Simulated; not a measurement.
# LiAu: geometry relaxation

System: LiAu (Pm-3m, 2 atoms in the cell).
Method: DFT r2SCAN, scalar-relativistic, plane waves, PAW, no spin polarisation.

The structure was made by swapping elements on the sites of another compound; it need not be a known phase. It belongs to a series of runs on one base structure; here: Rb -> Li on all its sites, cell and atoms relaxed. Figures and captions count atoms from 1; the log counts them from 0 in places.

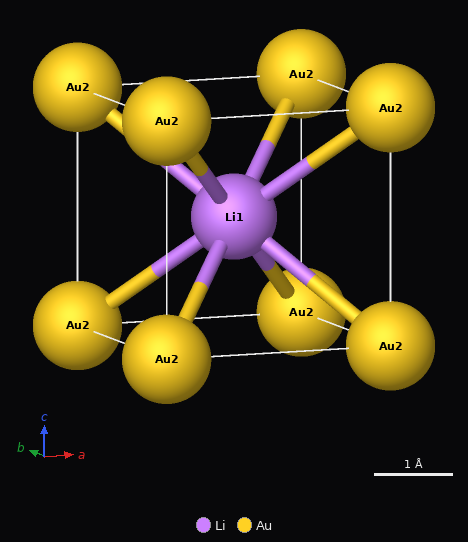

Figure 1. The input geometry (ball-and-stick view of the cell of the calculation, seen slightly off an axis; atoms are numbered from 1 in the order of the input). An atom can appear more than once, as a periodic image. Near neighbours in the periodic cell (some may lie outside the picture): Li has 8 Au at 2.68 Å; Au has 8 Li at 2.68 Å.

**Input file**
```yaml
crystal:
  lattice:
    - [3.0901550607, 0.0, 0.0]
    - [0.0, 3.0901550607, 0.0]
    - [0.0, 0.0, 3.0901550607]
  atoms:
    - { symbol: Li, position: [0.5, 0.5, 0.5] }
    - { symbol: Au, position: [0.0, 0.0, 0.0] }
basis:
  ecutwfc: 500
kpoints:
  mp_grid: { grid: [14, 14, 14] }
hamiltonian:
  xc: r2scan
scf:
  occupations: { method: gaussian, width: 0.1 }
output:
  forces: true
  stress: true
  eigenvalues: true
relax:
  adjacent_minimum: "off"
  f_tol: 0.01
  max_steps: 60
  cell: { stress_tol: 0.1 }
```

Launched with:
```bash
dft run input.yaml --threads 1 --pin off --max-ram 2560MiB --backend cpu --events-out ev --progress --plain --runs-dir out
```

**Log**
```
Engine: dft, aarch64-unknown-linux-gnu
Pseudopotentials: kind: paw
Pseudopotential: Li, paw, valence charge 3, recommended cutoff 500 eV (meta_gga), Li.paw
Pseudopotential: Au, paw, valence charge 19, recommended cutoff 500 eV (meta_gga), Au.paw
Functional definition: r2SCAN
  parameter k0 = 0.174
  parameter k1 = 0.065
  parameter a1 = 4.9479
  exchange = r2scan_x(k0 = k0, k1 = k1, a1 = a1)
  correlation = r2scan_c
Crystal: 2 atoms, lattice volume = 29.508 Å³
Basis set: ecut = 500 eV, 739 PW (Γ), exchange–correlation on 96×96×96 points (64 copies of the dense FFT grid, shifted against one another)
Bands: 15, of which v1, the nominal top of the filled ones, is band 11 counted from 1 (10 counted from 0)
Symmetry: 48 space group operations
Space group: Pm-3m (ITA 221), of the structure as read, at distance tolerance 3.1e-5 Å
k-points: 120 of 2744
Non-local potential: Li, projectors of the file, l = 0: 3, l = 1: 2, l = 2: 1
Non-local potential: Au, projectors of the file, l = 0: 3, l = 1: 2, l = 2: 2, l = 3: 1
PAW form: soft (Blöchl's): semilocal exchange-correlation on the pseudo side does not see the compensation charge
PAW frozen core: Au, regenerated for the run's functional (the file was generated under x = pbe(κ = 0.804, μ = 0.2195149727645171), c = pbe(β = 0.06672455060314922))
PAW one-centre angular grid: Li, 302 points (default); XC on 327 of its mesh's 2665 points in the sphere
PAW one-centre angular grid: Au, 590 points (default); XC on 160 Gauss nodes
Initial density: superposition of atomic densities (neutral atoms: chi_scale 0, normalization atom), corrected by the library's trained network
Initial wavefunctions: pseudopotential atomic-orbital guess
Functional: x = r2scan, c = r2scan; τ floored in thin density (d = 2e-4 eV/Å³)
SCF iter   1: F=—  HF=-13369.678738 eV  |F-HF|=—  |Δ(HF+E_count)|=         —  Δρ=1.01e-2  dr2=3.91e-2  dr2_τ=1.04e-2  ethr=1.77e-3  ⟨swp⟩=5.0  Hψ=8420  notcnv=0
preconditioner: auto → none  [metal: Δε(μ)=0.022 eV  Ē_g=12.045 eV  σ=0.100 eV  W_gap=0.12  n_scr=6 (ndim 8)  ℏωp=23.7 eV  f_vac=0.000  D(μ)=0.58/eV (n_scr^D=0)  sad-step TF]
SCF iter   2: F=—  HF=-13369.703785 eV  |F-HF|=—  |Δ(HF+E_count)|=   2.50e-2  Δρ=4.41e-3  dr2=9.21e-3  dr2_τ=7.09e-4  ethr=1.78e-4  ⟨swp⟩=2.7  Hψ=3937  notcnv=0  defer=12
SCF iter   3: F=—  HF=-13369.703739 eV  |F-HF|=—  |Δ(HF+E_count)|=   4.62e-5  Δρ=1.43e-3  dr2=4.55e-4  dr2_τ=1.18e-4  ethr=4.19e-5  ⟨swp⟩=2.0  Hψ=2704  notcnv=0  defer=12
SCF iter   4: F=—  HF=-13369.703810 eV  |F-HF|=—  |Δ(HF+E_count)|=   7.14e-5  Δρ=4.33e-4  dr2=4.15e-5  dr2_τ=3.88e-7  ethr=2.07e-6  ⟨swp⟩=2.6  Hψ=3191  notcnv=0  defer=12
SCF iter   5: F=—  HF=-13369.703837 eV  |F-HF|=—  |Δ(HF+E_count)|=   2.72e-5  Δρ=9.41e-5  dr2=2.27e-6  dr2_τ=4.41e-8  ethr=1.89e-7  ⟨swp⟩=2.5  Hψ=2980  notcnv=0  defer=12
SCF iter   6: F=-13369.703840 eV  HF=-13369.703840 eV  |F-HF|=3.65e-8  |Δ(HF+E_count)|=   2.32e-6  Δρ=1.27e-5  dr2=7.67e-8  dr2_τ=5.05e-9  ethr=4.55e-10  ⟨swp⟩=4.2  Hψ=8784  notcnv=0
SCF 1 converged in 6 iterations: F = -13369.703840 eV  dr2 = 7.67e-8
  greatest PAW one-centre occupation: 1.003 electrons in one spin orbital (limit 2), on the Au atom at site 1 (counted from 0), in its partial waves of l = 0
relax step   1: F+E_penalty+E_count = -13369.70383967 eV  Δ(F+E_penalty+E_count) = +0.000e0 eV  max|allowed force component| = 1.032e-29 eV/Å  Δτ_max = 0.0000 Å  P = -0.010 GPa  Ω = 29.508 Å³  (6 SCF iters, dr2 threshold 1.00e-7 eV, accepted)
Initial density: handed on by an earlier stage of this run
Initial wavefunctions: pseudopotential atomic-orbital guess (no wavefunctions were taken with the density)
iter 1 solved again at ethr=4.49e-9 eV; its pass at ethr=3.10e-3 eV (dr2=9.87e-7 eV) is discarded
SCF iter   1: F=—  HF=-13369.703840 eV  |F-HF|=—  |Δ(HF+E_count)|=         —  Δρ=1.28e-5  dr2=7.79e-8  dr2_τ=5.15e-9  ethr=4.49e-9  ⟨swp⟩=3.8  Hψ=14118  notcnv=0
preconditioner: auto → none  [metal: Δε(μ)=0.018 eV  Ē_g=11.919 eV  σ=0.100 eV  W_gap=0.10  n_scr=6 (ndim 8)  ℏωp=23.7 eV  f_vac=0.000  D(μ)=0.61/eV (n_scr^D=0)]
SCF iter   2: F=—  HF=-13369.703840 eV  |F-HF|=—  |Δ(HF+E_count)|=   2.54e-9  Δρ=8.62e-6  dr2=1.86e-8  dr2_τ=4.98e-9  ethr=3.54e-10  ⟨swp⟩=2.0  Hψ=2515  notcnv=0
SCF iter   3: F=—  HF=-13369.703840 eV  |F-HF|=—  |Δ(HF+E_count)|=   1.30e-9  Δρ=2.92e-6  dr2=2.32e-9  dr2_τ=1.91e-10  ethr=8.44e-11  ⟨swp⟩=2.1  Hψ=2540  notcnv=0
SCF iter   4: F=-13369.703840 eV  HF=-13369.703840 eV  |F-HF|=7.64e-11  |Δ(HF+E_count)|=   3.00e-9  Δρ=4.84e-7  dr2=4.18e-11  dr2_τ=4.08e-12  ethr=1.00e-12  ⟨swp⟩=3.4  Hψ=7856  notcnv=0
SCF 2 converged in 4 iterations: F = -13369.703840 eV  dr2 = 4.18e-11
relax step   2: F+E_penalty+E_count = -13369.70383970 eV  Δ(F+E_penalty+E_count) = -3.581e-8 eV  max|allowed force component| = 1.933e-29 eV/Å  Δτ_max = 0.0000 Å  P = -0.009 GPa  Ω = 29.508 Å³  stress off target by 9.26e-3 GPa  SCF on the basis re-selected at this cell (its energy is not comparable with the rows above)  (4 SCF iters)
```

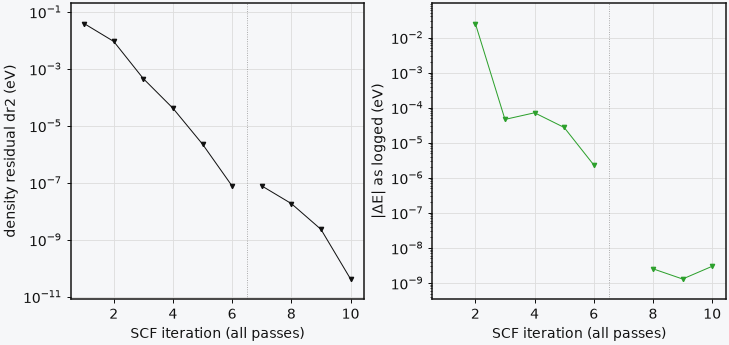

Figure 2. Convergence of the self-consistent field: density residual dr2 and size of the energy change against the SCF iteration. The dotted lines part the SCF passes of the relaxation: geometry steps, rejected trials and re-solves on a re-selected basis. The passes take 6 and 4 iterations.

```
basis re-selected at this cell: Δ(F+E_penalty+E_count) = -3.581e-8 eV, ΔP = +0.000 GPa vs the last step (what re-selecting the basis moved, of the pressure what is left beyond the Pulay correction that the steps carried, after the strain that the cell walked since its last selection, with what the two solves' SCF thresholds leave and, on support functions, any second-order correction that the steps lacked; it is no measure of the basis error at this ecutwfc). This SCF's stress stands 9.26e-3 GPa from its target on what of the cell is left free (relax.cell.stress_tol is 1.00e-1 GPa) and its largest allowed force component is 1.93e-29 eV/Å (relax.f_tol is 1.00e-2 eV/Å): within both
SCF converged after 4 iterations
Free energy (F): -13369.703840 eV
Harris-Foulkes:  -13369.703840 eV  (|F-HF|=7.64e-11)
Internal energy: -13369.700774 eV  (E = F + TS)
E sigma→0 (E₀):  -13369.702307 eV
Entropy (-TS):   -0.003066 eV (-1.533 meV/atom)
Fermi energy:    12.902078 eV
--- Per-component energies (eV) ---
  E_band       = -429.850761
  E_kinetic    = 629.012795
  E_local      = -2389.436103  (includes V_loc(G=0)·N_el)
  E_nonlocal   = 40.713604
  E_hartree    = 991.164392
  E_xc         = -229.531433
  E_vxc        = -324.105030  (∫ρ·V_xc dr)
  E_paw        = -9752.491937  (= ΣΔE_a)
  E_vpaw       = -391.033265  (= ΣTr[D̂ρ^β])
  E_aug_tail   = 0.000523  (compensation charges beyond the density's cutoff)
  E_vtau       = 22.667880  (kinetic-family band-sum trace: ∫τ·v_τ [+ j·A + Jᵃ·Aᵃ] dr)
  E_ewald      = -2658.956290
  E_core_change = -0.176324  (= ΣΔE_core)
  E_smearing   = -0.003066  (= −TS)
  E_closure    = 0.000000  (closes the sum)
  Σ components = -13369.703840   (vs F -13369.703840, Δ=0.00e0)
--- Forces (eV/Å), atoms counted from 1 ---
  atom   1  Li     0.00000000     0.00000000     0.00000000
  atom   2  Au    -0.00000000     0.00000000    -0.00000000
  max |Σ_I F_I| component: 3.71e-29 eV/Å
--- Stress (GPa, compression-positive) ---
       -0.009263      -0.000000       0.000000
        0.000000      -0.009263       0.000000
        0.000000       0.000000      -0.009263
  P = ⅓ Tr σ = -0.0093 GPa (-0.093 kbar)
--- Band table (eV; the first three rows and the last of 120) ---
  k-point 0: bands = ["-94.8547", "-45.6731", "-45.6731", "-45.6731", "-34.3303", "4.9021", "7.1189", "7.1189", "9.5051", "9.5051", "9.5051", "20.3454", "20.3454", "20.3454", "27.0456"]
  k-point 1: bands = ["-94.8546", "-45.6760", "-45.6729", "-45.6729", "-34.3299", "4.9848", "7.1324", "7.1734", "9.4516", "9.4516", "9.5095", "19.8602", "20.4979", "20.4979", "26.9278"]
  k-point 2: bands = ["-94.8544", "-45.6839", "-45.6723", "-45.6723", "-34.3288", "5.2123", "7.1705", "7.3513", "9.3063", "9.3063", "9.5219", "18.7070", "20.9397", "20.9397", "26.6058"]
  k-point 119: bands = ["-94.8501", "-45.7196", "-45.7196", "-45.7196", "-34.3119", "7.1315", "7.1315", "7.1315", "10.3964", "10.3964", "17.3487", "17.3487", "17.3487", "18.4035", "21.4781"]
--- Relaxed structure (1 steps of the walk, 1 accepted, 1 SCFs on fresh bases) ---
  F+E_penalty+E_count = -13369.70383970 eV   max|allowed force component| = 1.933e-29 eV/Å   (the final SCF, on the basis selected at the relaxed cell)
  cell:  # Å, volume = 29.5081 Å³
    - [3.0901550607, 0.0, 0.0]
    - [0.0, 3.0901550607, 0.0]
    - [0.0, 0.0, 3.0901550607]
  atoms:
    - { symbol: Li, position: [0.49999999999999994, 0.49999999999999994, 0.49999999999999994] }
    - { symbol: Au, position: [0.0, 0.0, 0.0] }
```

**Trajectory as extended XYZ (Å, eV, eV/Å), 2 frames, from step=1 to step=2**
```
2
Lattice="3.0902 0.0000 0.0000 0.0000 3.0902 0.0000 0.0000 0.0000 3.0902" Properties=species:S:1:pos:R:3:forces:R:3 step=1 energy=-13369.70384 pressure_GPa=-0.01
Li    1.5451    1.5451    1.5451    0.0000   0.0000   0.0000
Au    0.0000    0.0000    0.0000    0.0000   0.0000   0.0000
2
Lattice="3.0902 0.0000 0.0000 0.0000 3.0902 0.0000 0.0000 0.0000 3.0902" Properties=species:S:1:pos:R:3:forces:R:3 step=2 energy=-13369.70384 pressure_GPa=-0.01
Li    1.5451    1.5451    1.5451    0.0000   0.0000   0.0000
Au    0.0000    0.0000    0.0000    0.0000   0.0000   0.0000
```

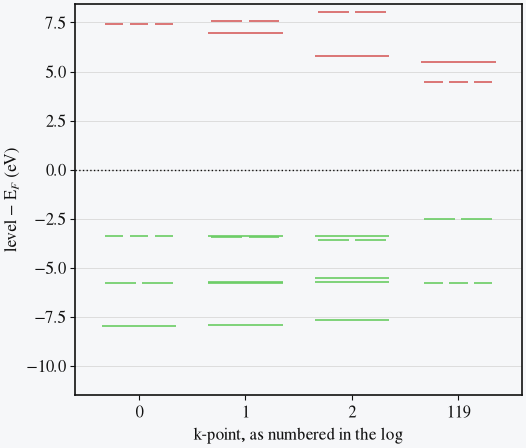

Figure 3. Kohn–Sham levels near the Fermi level (dotted) at the few k-points that the log prints; levels within 0.02 eV of each other stand side by side. The system is metallic on the full mesh.

**Results in brief**

| quantity | value |
| --- | --- |
| outcome | converged |
| space group (tolerance 0.01 Å) | Pm-3m (221) |
| electrons treated | 22 |
| free energy | −13369.7038 eV |
| Fermi energy | 12.902 eV |
| gap on the k-point mesh | none (metallic) |
| pressure | −0.01 GPa |
| final volume | 29.51 Å³ |
| largest force (length of the vector) at the end | under 0.001 eV/Å |
| final cell | a = 3.090 Å, b = 3.090 Å, c = 3.090 Å, α = 90.00°, β = 90.00°, γ = 90.00° |
| hardware | 1 thread of Arm Neoverse N1, 24 GiB of memory available, shared host |
| wall time | 24 s |
| peak memory | 0.41 GiB |

Spin–orbit coupling is left out, which matters for Au.
